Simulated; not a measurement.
Ti16CO2 (slab)

Input

```
crystal:
  lattice:
    - [5.7102790035, 0.0, 0.0]
    - [-2.8551395017, 4.9452466797, 0.0]
    - [0.0, 0.0, 27.0336349237]
  atoms:
    - { symbol: Ti, position: [0.3333333333, 0.1666666667, 0.314423126] }
    - { symbol: Ti, position: [0.3333333333, 0.6666666667, 0.314423126] }
    - { symbol: Ti, position: [0.8333333333, 0.1666666667, 0.314423126] }
    - { symbol: Ti, position: [0.8333333333, 0.6666666667, 0.314423126] }
    - { symbol: Ti, position: [0.6666666667, 0.3333333333, 0.4006568733] }
    - { symbol: Ti, position: [0.6666666667, 0.8333333333, 0.4006568733] }
    - { symbol: Ti, position: [0.1666666667, 0.3333333333, 0.4006568733] }
    - { symbol: Ti, position: [0.1666666667, 0.8333333333, 0.4006568733] }
    - { symbol: Ti, position: [0.0, 0.5, 0.488405443] }
    - { symbol: Ti, position: [0.0, 0.0, 0.488405443] }
    - { symbol: Ti, position: [0.5, 0.5, 0.488405443] }
    - { symbol: Ti, position: [0.5, 0.0, 0.488405443] }
    - { symbol: Ti, position: [0.3333333333, 0.6666666667, 0.5705656851] }
    - { symbol: Ti, position: [0.3333333333, 0.1666666667, 0.5705656851] }
    - { symbol: Ti, position: [0.8333333333, 0.6666666667, 0.5705656851] }
    - { symbol: Ti, position: [0.8333333333, 0.1666666667, 0.5705656851] }
    - { symbol: O, position: [0.0, 0.0, 0.6571245222] }
    - { symbol: C, position: [-0.1852637068, -0.1824621409, 0.6763598193] }
    - { symbol: O, position: [-0.3705274135, -0.3649242818, 0.6955951164] }
basis:
  ecutwfc: 420
kpoints:
  mp_grid: { grid: [6, 6, 1] }
hamiltonian:
  xc: pbe
  dispersion: d3bj
scf:
  occupations: { method: gaussian, width: 0.1 }
output:
  forces: true
  eigenvalues: true
  write_density: true
  write_potential: true
  elf: true
  volumetric_format: npy
relax:
  adjacent_minimum: "off"
  f_tol: 0.03
  max_steps: 70
  constraints: [{ sites: [0, 1, 2, 3, 4, 5, 6, 7] }]
efield:
  axis: 3
  dipole_correction: true
  ramp_width: 0.04
```

Run with:

```sh
dft run input.yaml --threads 4 --pin off --max-ram 10240MiB --backend cpu --events-out ev --progress --plain --runs-dir out
```

The fields are those of the run's last geometry, not of the input's.

Relaxed with some atoms or directions held in place (force components of up to 0.5 eV/Å remain); computed without spin polarisation; the SCF solution may not be the lowest one.

These are results of DFT PBE+D3(BJ), scalar-relativistic, plane waves, PAW, not measurements.

Question: What will maps of the valence pseudo-density and electron localisation function show?

Answer: Ti–O (1.92 Å): ρ is about 0.76 e/Å³ halfway; the ELF peaks at about 0.80 in the valence shell of O, 0.6 Å from its nucleus, and is about 0.20 at the midpoint (no localised pair shows between them).
Ti–Ti (2.66 Å): ρ at the midpoint is about 0.23 e/Å³; the ELF is about 0.15 at the midpoint: no shared electron pair shows on this line.

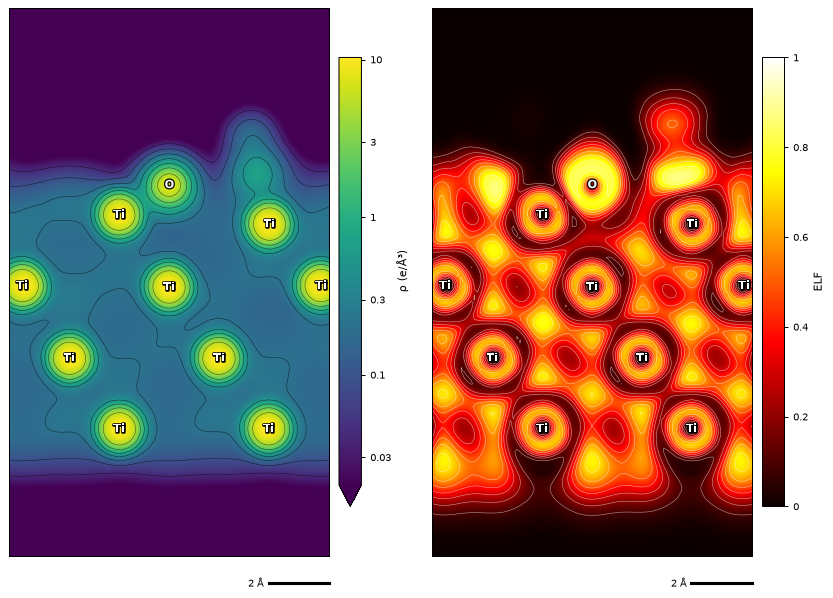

Computed valence pseudo-density and electron localisation function on the (110) plane of the calculation cell, a cut from vacuum to vacuum, in this order. Atoms just off the plane (C, 0.7 Å away) can leave unmarked features too.

The density is the valence pseudo-density of a PAW calculation; it isn't the true density close to the nuclei.

The PBE+D3(BJ) relaxation behind this (19 atoms in its input) took 17 min of wall time on 4 threads of Intel Xeon 6975P-C (Granite Rapids), with a peak memory of 3.1 GiB. The host was shared, and the program was a development build.
